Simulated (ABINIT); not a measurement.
**Run report: SrC$_{2}$, Bethe–Salpeter calculation (part 2 of 2)**

SrC$_{2}$ (I4/mmm, 3 atoms in the cell); Kohn-Sham DFT of a periodic cell, LDA, PseudoDojo NC SR LDA v0.4.1 standard, BSE, no spin polarisation (ABINIT 10.8.3); cutoff 843.55 eV, 5×5×5 k-mesh, fixed occupations. The structure derives from an entry of the Crystallography Open Database.

Geometry of the input (Å; fractional positions):
```
-2.0572  2.0572  3.3830
2.0572  -2.0572  3.3830
2.0572  2.0572  -3.3830
Sr 0.0000  0.0000  0.0000
C  0.5880  0.5880  -0.0000
C  0.4120  0.4120  -0.0000
```

## What the program printed, continued
```
 cartesian forces (hartree/bohr) at end:
    1      0.00000000000000     0.00000000000000     0.00000000000000
    2      0.00000000000000     0.00000000000000     0.12253269125185
    3     -0.00000000000000    -0.00000000000000    -0.12253269125185
 frms,max,avg= 5.7762465E-02 1.2253269E-01   0.000E+00  0.000E+00  0.000E+00 h/b

 cartesian forces (eV/Angstrom) at end:
    1      0.00000000000000     0.00000000000000     0.00000000000000
    2      0.00000000000000     0.00000000000000     6.30088432188128
    3     -0.00000000000000    -0.00000000000000    -6.30088432188128
 frms,max,avg= 2.9702654E+00 6.3008843E+00   0.000E+00  0.000E+00  0.000E+00 e/A
 length scales=  8.431741389000  8.431741389000  8.431741389000 bohr
              =  4.461885388259  4.461885388259  4.461885388259 angstroms
 Fermi (or HOMO) energy (hartree) =   0.10864   Average Vxc (hartree)=  -0.34911
 Eigenvalues (hartree) for nkpt=  18  k points:
 kpt#   1, nband=  9, wtk=  0.00800, kpt=  0.0000  0.0000  0.0000 (reduced coord)
  -1.10734   -0.44617   -0.44617   -0.44187   -0.35186    0.02846    0.03990    0.06830
   0.06830
 prteigrs : prtvol=0 or 1, do not print more k-points.

--- !EnergyTerms
iteration_state     : {dtset: 1, }
comment             : Components of total free energy in Hartree
kinetic             :  1.73136810056284E+01
hartree             :  8.20871337173275E+00
xc                  : -1.25349107794413E+01
Ewald energy        : -3.20746023462573E+01
psp_core            :  9.74541876578495E-01
local_psp           : -3.28981348707366E+01
non_local_psp       :  4.70048165912687E+00
total_energy        : -4.63102300833687E+01
total_energy_eV     : -1.26016555793880E+03
band_energy         : -5.24548984126519E+00
...

 Cartesian components of stress tensor (hartree/bohr^3)
  sigma(1 1)=  1.77589949E-04  sigma(3 2)=  0.00000000E+00
  sigma(2 2)=  1.77589949E-04  sigma(3 1)=  0.00000000E+00
  sigma(3 3)= -4.99285542E-04  sigma(2 1)=  0.00000000E+00

-Cartesian components of stress tensor (GPa)         [Pressure=  1.4132E+00 GPa]
- sigma(1 1)=  5.22487668E+00  sigma(3 2)=  0.00000000E+00
- sigma(2 2)=  5.22487668E+00  sigma(3 1)=  0.00000000E+00
- sigma(3 3)= -1.46894878E+01  sigma(2 1)=  0.00000000E+00

================================================================================
== DATASET  2 ==================================================================

--- !DatasetInfo
iteration_state: {dtset: 2, }
dimensions: {natom: 3, nkpt: 125, mband: 18, nsppol: 1, nspinor: 1, nspden: 1, mpw: 3206, }
cutoff_energies: {ecut:  31.0, pawecutdg:  -1.0, }
electrons: {nelect:   1.80000000E+01, charge:   0.00000000E+00, occopt:   1.00000000E+00, tsmear:   1.00000000E-02, }
meta: {optdriver: 0, ionmov: 0, optcell: 0, iscf: -2, paral_kgb: 0, }
...

 mkfilename : getden/=0, take file _DEN from output of DATASET   1.

 Exchange-correlation functional for the present dataset will be:
  LDA: Perdew-Wang 92 LSD fit to Ceperley-Alder data - ixc=7
  J.P.Perdew and Y.Wang, PRB 45, 13244 (1992)

 Real(R)+Recip(G) space primitive vectors, cartesian coordinates (Bohr,Bohr^-1):
 R(1)= -3.8874501  3.8874501  6.3929435  G(1)=  0.0000000  0.1286190  0.0782112
 R(2)=  3.8874501 -3.8874501  6.3929435  G(2)=  0.1286190  0.0000000  0.0782112
 R(3)=  3.8874501  3.8874501 -6.3929435  G(3)=  0.1286190  0.1286190  0.0000000
 Unit cell volume ucvol=  3.8644751E+02 bohr^3
 Angles (23,13,12)=  1.25090300E+02  1.25090300E+02  8.13885196E+01 degrees

 getcut: wavevector=  0.0000  0.0000  0.0000  ngfft=  45  45  45
         ecut(hartree)=     31.000   => boxcut(ratio)=   2.08314
--------------------------------------------------------------------------------

================================================================================
 Non-SCF case, kpt    1 (  0.02200  0.04200  0.06200), residuals and eigenvalues=
  7.83E-13  4.98E-13  1.89E-13  1.93E-13  3.77E-13  3.45E-13  4.39E-13  3.75E-13
  5.04E-13  4.76E-13  4.09E-13  3.43E-13  5.45E-13  4.86E-13  7.37E-10  3.82E-09
  1.38E-11  4.64E-08
 -1.1073E+00 -4.4824E-01 -4.4662E-01 -4.4214E-01 -3.4875E-01  2.1367E-02
  4.1347E-02  6.5074E-02  6.6298E-02  2.3722E-01  2.5873E-01  2.8435E-01
  3.1462E-01  3.6629E-01  4.4884E-01  4.7617E-01  4.8987E-01  5.0228E-01
 prteigrs : prtvol=0 or 1, do not print more k-points.

--- !ResultsGS
iteration_state: {dtset: 2, }
comment   : Summary of ground state results
lattice_vectors:
- [ -3.8874501,   3.8874501,   6.3929435, ]
- [  3.8874501,  -3.8874501,   6.3929435, ]
- [  3.8874501,   3.8874501,  -6.3929435, ]
lattice_lengths: [   8.43174,    8.43174,    8.43174, ]
lattice_angles: [125.090, 125.090,  81.389, ] # degrees, (23, 13, 12)
lattice_volume:   3.8644751E+02
convergence: {deltae:  0.000E+00, res2:  0.000E+00, residm:  9.976E-13, diffor:  0.000E+00, }
etotal    :  -4.63102301E+01
entropy   :   0.00000000E+00
fermie    :   1.08643431E-01
cartesian_stress_tensor: null
pressure_GPa: null
xred      :
- [  0.0000E+00,   0.0000E+00,   0.0000E+00, Sr]
- [  5.8800E-01,   5.8800E-01,  -7.1155E-18,  C]
- [  4.1200E-01,   4.1200E-01,  -4.9857E-18,  C]
cartesian_forces: null
force_length_stats: {min: null, max: null, mean: null, }
...

 Integrated electronic density in atomic spheres:
 ------------------------------------------------
 Atom  Sphere_radius  Integrated_density
    1        2.00000          6.73154407
    2        2.00000          4.36910953
    3        2.00000          4.36910953
================================================================================

 ----iterations are completed or convergence reached----

 Mean square residual over all n,k,spin=   49.981E-14; max=  99.758E-14
 reduced coordinates (array xred) for    3 atoms
       0.000000000000      0.000000000000      0.000000000000
       0.588000000000      0.588000000000     -0.000000000000
       0.412000000000      0.412000000000     -0.000000000000

 cartesian coordinates (angstrom) at end:
    1      0.00000000000000     0.00000000000000     0.00000000000000
    2     -0.00000000000000    -0.00000000000000     3.97840799732214
    3     -0.00000000000000    -0.00000000000000     2.78759199812368
 length scales=  8.431741389000  8.431741389000  8.431741389000 bohr
              =  4.461885388259  4.461885388259  4.461885388259 angstroms
 Eigenvalues (hartree) for nkpt= 125  k points:
 kpt#   1, nband= 18, wtk=  0.00800, kpt=  0.0220  0.0420  0.0620 (reduced coord)
  -1.10725   -0.44824   -0.44662   -0.44214   -0.34875    0.02137    0.04135    0.06507
   0.06630    0.23722    0.25873    0.28435    0.31462    0.36629    0.44884    0.47617
   0.48987    0.50228
 prteigrs : prtvol=0 or 1, do not print more k-points.

================================================================================
== DATASET  3 ==================================================================

--- !DatasetInfo
iteration_state: {dtset: 3, }
dimensions: {natom: 3, nkpt: 125, mband: 12, nsppol: 1, nspinor: 1, nspden: 1, mpw: 2338, }
cutoff_energies: {ecut:  25.0, pawecutdg:  -1.0, }
electrons: {nelect:   1.80000000E+01, charge:   0.00000000E+00, occopt:   1.00000000E+00, tsmear:   1.00000000E-02, }
meta: {optdriver: 99, bs_calctype: 1, bs_algorithm: 1, }
...

 mkfilename : getwfk/=0, take file _WFK from output of DATASET   2.

 mkfilename : getden/=0, take file _DEN from output of DATASET   1.

 Exchange-correlation functional for the present dataset will be:
  LDA: Perdew-Wang 92 LSD fit to Ceperley-Alder data - ixc=7
  J.P.Perdew and Y.Wang, PRB 45, 13244 (1992)

 Exciton: Calculation of dielectric properties by solving the Bethe-Salpeter equation
 in frequency domain and reciprocal space on a transitions basis set.
 Based on a program developed by L. Reining, V. Olevano, F. Sottile,
 S. Albrecht, and G. Onida. Incorporated in ABINIT by M. Giantomassi.

 Real(R)+Recip(G) space primitive vectors, cartesian coordinates (Bohr,Bohr^-1):
 R(1)= -3.8874501  3.8874501  6.3929435  G(1)=  0.0000000  0.1286190  0.0782112
 R(2)=  3.8874501 -3.8874501  6.3929435  G(2)=  0.1286190  0.0000000  0.0782112
 R(3)=  3.8874501  3.8874501 -6.3929435  G(3)=  0.1286190  0.1286190  0.0000000
 Unit cell volume ucvol=  3.8644751E+02 bohr^3
 Angles (23,13,12)=  1.25090300E+02  1.25090300E+02  8.13885196E+01 degrees

--- Pseudopotential description ------------------------------------------------
- pspini: atom type   1  psp file is ./Sr.upf
  38.00000  10.00000  180309                  znucl, zion, pspdat
12 -1012 2 -1 1812                            pspcod,pspxc,lmax,lloc,mmax
     nproj     2     2     2

- pspini: atom type   2  psp file is ./C.upf
   6.00000   4.00000  180309                  znucl, zion, pspdat
12 -1012 1 -1 1234                            pspcod,pspxc,lmax,lloc,mmax
     nproj     2     2     0

--------------------------------------------------------------------------------

 ==== K-mesh for the wavefunctions ====
 Number of points in the irreducible wedge :   125
 Reduced coordinates and weights :

     1)     2.20000000E-02  4.20000000E-02  6.20000000E-02       0.00800
     2)     2.22000000E-01  4.20000000E-02  6.20000000E-02       0.00800
     3)     4.22000000E-01  4.20000000E-02  6.20000000E-02       0.00800
     4)    -3.78000000E-01  4.20000000E-02  6.20000000E-02       0.00800
   [... 121 further points ...]

 Together with 16 symmetry operations and time-reversal symmetry
 yields   125 points in the full Brillouin Zone.

 ==== Q-mesh for the screening function ====
 Number of points in the irreducible wedge :    18
 Reduced coordinates and weights :

     1)     0.00000000E+00  0.00000000E+00  0.00000000E+00       0.00800
     2)     2.00000000E-01  0.00000000E+00  0.00000000E+00       0.06400
     3)     4.00000000E-01  0.00000000E+00  0.00000000E+00       0.06400
     4)     2.00000000E-01  2.00000000E-01  0.00000000E+00       0.06400
   [... 14 further points ...]

 Together with 16 symmetry operations and time-reversal symmetry
 yields   125 points in the full Brillouin Zone.

 vcoul_init : cutoff-mode = AUXILIARY_FUNCTION
 q-points for optical limit:   1
     1)      0.000010    0.000020    0.000030
 setmesh: FFT mesh size selected  =    24x   24x   24
          total number of points  =        13824

 ==== Fundamental parameters for the solution of the Bethe-Salpeter equation: ====
 Algorithm: Direct diagonalization.
 Dimension of the v, W matrices,  npweps  = 89
 Cutoff for the wavefunctions,    npwwfn  = 2351
 Number of k-points in the IBZ,   nkibz   = 125
 Highest empty band included,     nband   = 12
 === Spin UP ===
 Number of resonant transitions          1125
 Lowest occupied state                   7
 Highest occupied state                  9
 Lowest unoccupied state                 10
 Highest unoccupied state                12
 Minimum frequency [eV]           Emin    =   0.00
 Maximum frequency [eV]           Emax    =  11.00
 Frequency step [eV]              dE      =   0.05
 Lorentzian broadening [eV]       eta     =   0.20
 RPA L0 with KS energies and KS wavefunctions
 Local fields effects (v term) included
 Excitonic effects (W term) included
 Full W_GG' included
 W is approximated with the model dielectric function
 Resonant-only calculation (Hermitian case)

 Calculating epsilon_Macro(q-->0,w), along the following directions:
 q = (  1.057284  0.000000  0.000000) [r.l.u.]
 q = (  0.000000  1.057284  0.000000) [r.l.u.]
 q = (  0.000000  0.000000  0.874984) [r.l.u.]
 q = ( -0.618707  0.618707  0.618707) [r.l.u.]
 q = (  0.618707 -0.618707  0.618707) [r.l.u.]
 q = (  1.017469  1.017469 -1.017469) [r.l.u.]
 Number of electrons calculated from density =   17.9995; Expected =   18.0000
 average of density, n =  0.046577
 r_s =    1.7242
 omega_plasma =   20.8181 [eV]

 Direct diagonalization of the resonant excitonic Hamiltonian, Matrix size= 1125
 Excitonic eigenvalues in eV up to n=   32
   1.85412   1.86202   2.06202   2.19804   2.33635   2.37446   2.43057   2.43690
   2.44329   2.47252   2.53036   2.54241   2.57602   2.59605   2.60232   2.63132
   2.67258   2.70086   2.71474   2.72087   2.73745   2.75124   2.77677   2.78602
   2.80496   2.83700   2.85855   2.86443   2.87046   2.87870   2.94812   2.95168

 First excitonic eigenvalue=    1.85 [eV]
 Last  excitonic eigenvalue=    9.12 [eV]

 GW  direct gap       2.52  0.00 [eV]
 EXC direct gap       1.85  0.00 [eV]
 EXC binding energy   0.67  0.00 [eV]

 Excitonic eigenvalues up to the GW energy gap [eV]
  1 (  1.85  0.00)
  2 (  1.86  0.00)
  3 (  2.06  0.00)
  4 (  2.20  0.00)
  5 (  2.34  0.00)
  6 (  2.37  0.00)
  7 (  2.43  0.00)
  8 (  2.44  0.00)
  9 (  2.44  0.00)
 10 (  2.47  0.00)

 Macroscopic dielectric function:
 omega [eV] <KS_RPA_nlf>  <GW_RPA_nlf>  <BSE>
   0.0000   2.1776   0.0000   2.1776   0.0000   2.4107   0.0000
   0.0500   2.1777   0.0009   2.1777   0.0009   2.4110   0.0019
   0.1000   2.1780   0.0018   2.1780   0.0018   2.4117   0.0037
   0.1500   2.1786   0.0027   2.1786   0.0027   2.4128   0.0056
   0.2000   2.1794   0.0036   2.1794   0.0036   2.4144   0.0075
   0.2500   2.1804   0.0045   2.1804   0.0045   2.4165   0.0094
   0.3000   2.1816   0.0054   2.1816   0.0054   2.4190   0.0113
   0.3500   2.1831   0.0064   2.1831   0.0064   2.4220   0.0133
   0.4000   2.1847   0.0073   2.1847   0.0073   2.4256   0.0153
   0.4500   2.1867   0.0082   2.1867   0.0082   2.4296   0.0174

 Writing KS-RPA macroscopic dielectric function without local fields to file: runo_DS3_RPA_NLF_MDF
 Writing GW-RPA macroscopic dielectric function without local fields to file: runo_DS3_GW_NLF_MDF
 Writing EXC Macroscopic dielectric function to file: runo_DS3_EXC_MDF

== END DATASET(S) ==============================================================
================================================================================

 -outvars: echo values of variables after computation  --------
            acell      8.4317413890E+00  8.4317413890E+00  8.4317413890E+00 Bohr
           etotal1    -4.6310230083E+01
           etotal3     0.0000000000E+00
            fcart1     9.3857889749E-18  4.7598597056E-18  4.6259292693E-18
                       1.0255508776E-17  5.6295795068E-18  1.2253269125E-01
                      -1.9641297751E-17 -1.0389439212E-17 -1.2253269125E-01
            fcart3     0.0000000000E+00  0.0000000000E+00  0.0000000000E+00
                       0.0000000000E+00  0.0000000000E+00  0.0000000000E+00
                       0.0000000000E+00  0.0000000000E+00  0.0000000000E+00
            rprim     -4.6104949360E-01  4.6104949360E-01  7.5819966300E-01
                       4.6104949360E-01 -4.6104949360E-01  7.5819966300E-01
                       4.6104949360E-01  4.6104949360E-01 -7.5819966300E-01
           strten1     1.7758994878E-04  1.7758994878E-04 -4.9928554236E-04
                       0.0000000000E+00  0.0000000000E+00  0.0000000000E+00
           strten3     0.0000000000E+00  0.0000000000E+00  0.0000000000E+00
                       0.0000000000E+00  0.0000000000E+00  0.0000000000E+00
           xangst      0.0000000000E+00  0.0000000000E+00  0.0000000000E+00
                      -1.9414906822E-17 -9.8603444011E-18  3.9784079973E+00
                      -5.4790142861E-18 -1.5033576707E-17  2.7875919981E+00
             xred      0.0000000000E+00  0.0000000000E+00  0.0000000000E+00
                       5.8800000000E-01  5.8800000000E-01 -7.1154877478E-18
                       4.1200000000E-01  4.1200000000E-01 -4.9856818913E-18
 Calculation completed.
```

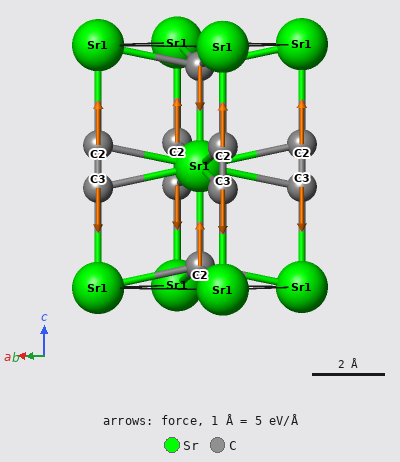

Figure 1. Forces on the atoms as orange arrows (ball-and-stick view of the cell 2 times as large as that of the calculation, set on its symmetry axes, seen at an oblique angle; atoms are numbered from 1 in the order of the input). The largest act on C2, C3 (6.30 eV/Å). The geometry is not a stationary point of this energy.

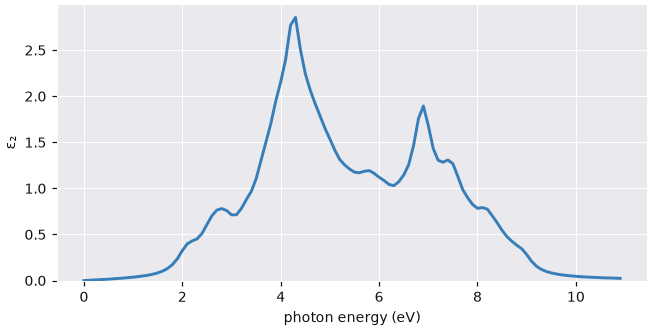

Figure 2. Imaginary part of the dielectric function (first component that the program prints). The highest peak, 2.9, lies at 4.30 eV.

## Key numbers

| quantity | value |
| --- | --- |
| outcome | converged |
| space group (tolerance 0.01 Å) | I4/mmm (139) |
| electrons treated | 18 |
| free energy | −1260.1656 eV |
| Fermi energy | 2.956 eV |
| pressure | 1.41 GPa |
| largest force (length of the vector) | 6.301 eV/Å |
| wall time | 5.1 min |
| peak memory | 1.2 GiB |

## Notes

Further notes kept with the run: Wrong value for nkref: nkref= 125 nkbz= 2000 nkbzmx =4000; Hacking the rottb tables!. Points of doubt noted for this run: cutoff too low for stress; k mesh coarse for spectra.
